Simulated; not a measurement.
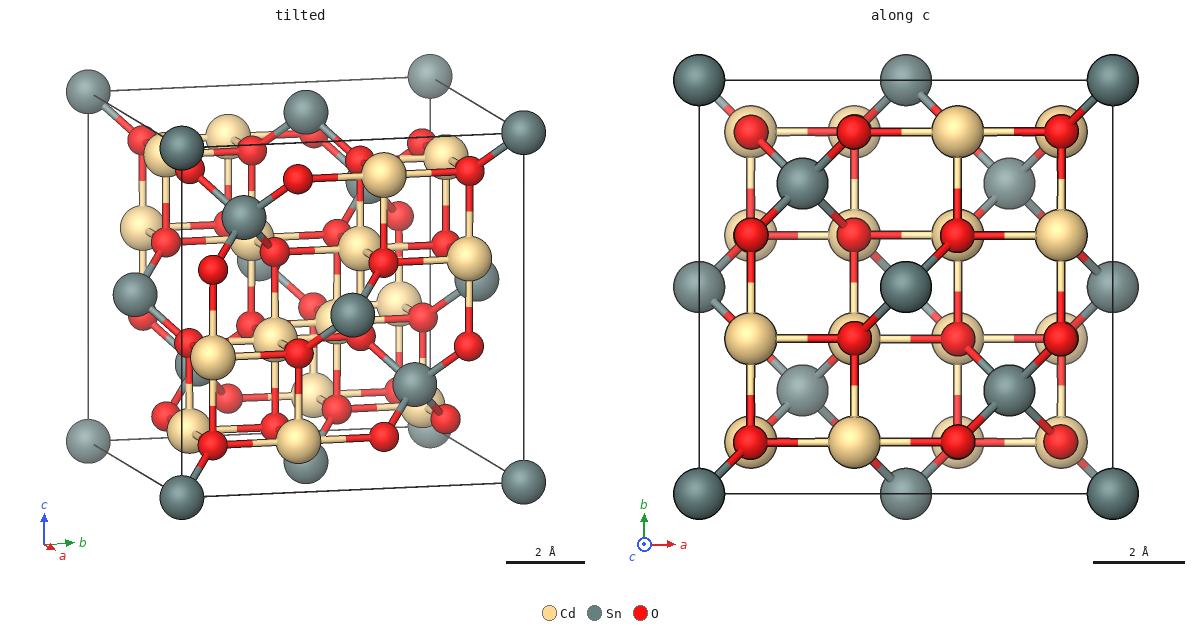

Crystal structure, ball-and-stick style, seen slightly off an axis and along the c axis. The conventional unit cell is drawn as a box.

Cd₂SnO₄, spinel, space group Fd-3m (No. 227), a = 9.192 Å, b = 9.192 Å, c = 9.192 Å, α = 90.00°, β = 90.00°, γ = 90.00°. Starting structure: a structure listed in the Materials Project. Earlier steps of the study, as a rule a relaxation of our own, may have changed the cell and positions, so they can lie some per cent off the listed ones. The program was used for an electronic-structure calculation on it.

This one geometry was computed with an electronic-structure code (DFT, plane waves, PAW) at five levels of theory: PBE0, r2SCAN, HSE06, PBE and PBE with spin-orbit coupling. It was relaxed beforehand with r2SCAN.

Q: Which level gives the highest pressure at this volume, and what does that say about its equilibrium volume?

A: Highest: PBE (5.4 GPa) and PBE with spin-orbit coupling (5.3 GPa), which points to the largest equilibrium volume. Lowest, with the smallest volume: PBE0 (-0.5 GPa) and HSE06 (-0.4 GPa). Levels within 0.5 GPa of each other can't be told apart.

Q: How does the band gap change with the level of theory?

A: PBE with spin-orbit coupling: a gap of 0.29 eV, direct; PBE: a gap of 0.29 eV, direct; r2SCAN: a gap of 0.81 eV, direct; HSE06: a gap of 1.80 eV, direct; PBE0: a gap of 2.48 eV, direct.

Q: Collect the results in a table.

A:
| level | cutoff (eV) | k-mesh of the run's cell | gap (eV) | pressure (GPa) |
| --- | --- | --- | --- | --- |
| PBE0 | 420 | 4×4×4 | 2.48 | -0.5 |
| r2SCAN | 500 | 6×6×6 | 0.81 | 0.0 |
| HSE06 | 420 | 4×4×4 | 1.80 | -0.4 |
| PBE | 420 | 6×6×6 | 0.29 | 5.4 |
| PBE with spin-orbit coupling | 420 | 6×6×6 | 0.29 | 5.3 |

Gaps are taken on the k-mesh, the band path or extra points of each run.

Cost: 5 timed runs behind this (inputs of 14 atoms) took 7.7 s to 1.8 min of wall time each (median 8.8 s), on one NVIDIA H100 GPU, with 2 threads of AMD EPYC 7R13 (Zen 3). Among them: r2SCAN single point, 8.2 s; PBE band structure, 8.8 s; PBE0 single point, 1.7 min; HSE06 single point, 1.8 min. This isn't a like-for-like benchmark. The hosts were shared, so the times are rough. The program was a development build.
